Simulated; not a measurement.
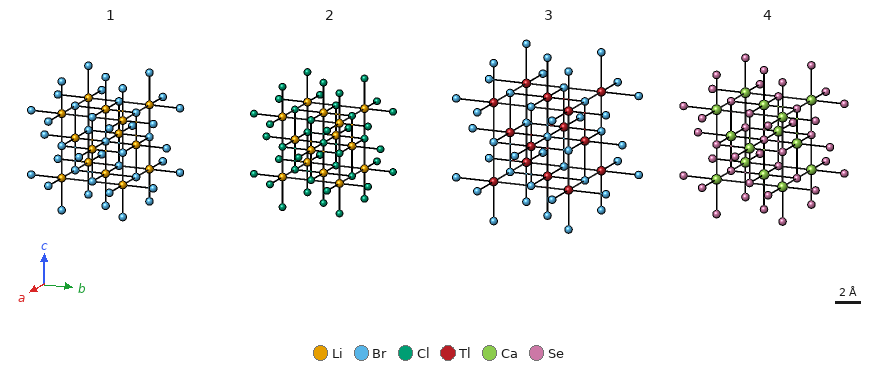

One structure type (space group Fm-3m for the parent) with different elements on its sites, each relaxed in cell and atoms to zero pressure (within 0.1 GPa). A ball-and-stick model of the conventional cell (4 times the calculation's cell), seen slightly off an axis. Lengths and directions refer to the drawn axes.

Theory: DFT PBE, scalar-relativistic, plane waves, PAW. (plane-wave cutoff 420 eV; occupations gaussian; smearing width 0.02 eV; no spin polarisation) The k-mesh is chosen for each cell (8×8×8).

Q: Give the formulas, and rank the crystals by volume per atom, smallest first.

A: 2 = LiCl (17.1 Å³), 1 = LiBr (20.9 Å³), 4 = CaSe (26.4 Å³), 3 = TlBr (38.6 Å³).

Time and hardware: 4 of the runs behind this (PBE cell relaxation; inputs of 2 atoms) needed 0.81 to 2.5 s of wall time each, on one thread (processor not recorded). The program was a development build.
